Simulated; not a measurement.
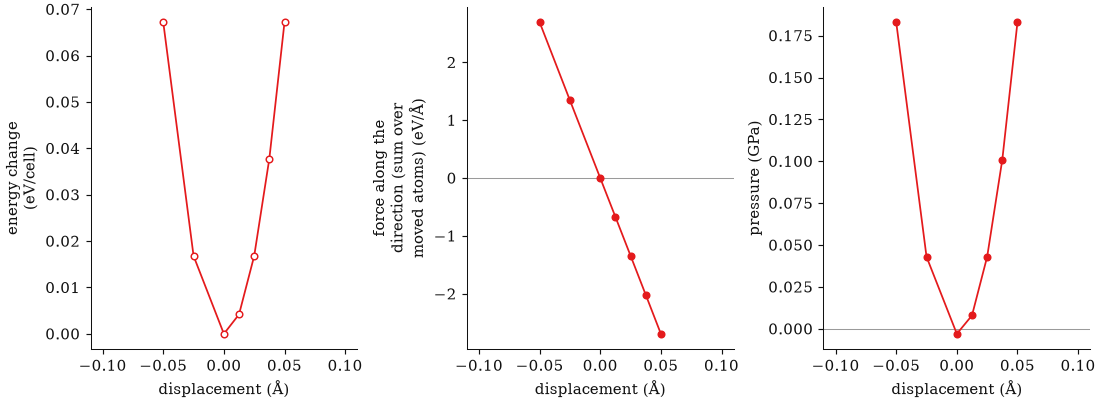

The picture above shows the energy change, force along the direction (sum over moved atoms) and pressure against displacement for C, space group P6_3/mmc (No. 194).

The given structure:
```xyz
12
Lattice="2.4649 0.0000 0.0000 -1.2324 2.1347 0.0000 0.0000 0.0000 20.6061" Properties=species:S:1:pos:R:3 pbc="T T T"
C     1.2324    0.7116   19.6168
C     1.2324    0.7116    9.3142
C     1.2324    0.7116   16.0588
C     1.2324    0.7116    5.7562
C     0.0000    0.0000   12.6865
C     0.0000    1.4231    5.7558
C     0.0000    0.0000    2.3834
C     1.2324    0.7116   12.6865
C     0.0000    1.4231   16.0592
C     0.0000    1.4231    2.3834
C     0.0000    1.4231    9.3137
C     0.0000    1.4231   19.6172
```

How it was computed, with an electronic-structure code: one atom of a crystal moved along a line, all else fixed, by plane-wave density functional theory with PAW datasets, free energies less that of the undisturbed cell, pressure positive in compression; scalar-relativistic. Level: PBE with D3(BJ), no spin polarisation.

- wave cutoff: 420 eV
- k mesh: 18×18×2
- occupations: Gaussian
- smearing width: 0.15 eV
- k shift: (0, 0, 0) (mesh steps)
- start: relaxed
- moved atom: 1
- direction: (−0.5, −0.866, 0) (Cartesian unit vector)

The points at displacement −0.075, −0.025, 0.05 and 0.1 follow from computed ones by symmetry.

The points at displacement −0.1000 Å, −0.0750 Å, 0.0625 Å, 0.0750 Å, 0.0875 Å and 0.1000 Å are left out of the plot. What values does the calculation give there?

```json
{"displacement (Å)": "-0.1000", "energy change (eV/cell)": "0.2695", "force along the direction (sum over moved atoms) (eV/Å)": "5.4", "pressure (GPa)": "0.742"}
{"displacement (Å)": "-0.0750", "energy change (eV/cell)": "0.1515", "force along the direction (sum over moved atoms) (eV/Å)": "4.0", "pressure (GPa)": "0.416"}
{"displacement (Å)": "0.0625", "energy change (eV/cell)": "0.1051", "force along the direction (sum over moved atoms) (eV/Å)": "-3.4", "pressure (GPa)": "0.288"}
{"displacement (Å)": "0.0750", "energy change (eV/cell)": "0.1515", "force along the direction (sum over moved atoms) (eV/Å)": "-4.0", "pressure (GPa)": "0.416"}
{"displacement (Å)": "0.0875", "energy change (eV/cell)": "0.2063", "force along the direction (sum over moved atoms) (eV/Å)": "-4.7", "pressure (GPa)": "0.567"}
{"displacement (Å)": "0.1000", "energy change (eV/cell)": "0.2695", "force along the direction (sum over moved atoms) (eV/Å)": "-5.4", "pressure (GPa)": "0.742"}
```

Time and hardware: 9 of the runs behind this (PBE+D3(BJ) single point; inputs of 12 atoms) took 13 to 73 s of wall time each (median 62 s), on 4 threads of Intel Xeon at 2.5 GHz (Skylake/Cascade Lake). Launch command: `dft run input.yaml --threads 4 --pin off --max-ram 9216MiB --backend cpu --events-out ev --progress --plain --runs-dir out`. The hosts were shared, so the times are rough. The program was a development build.
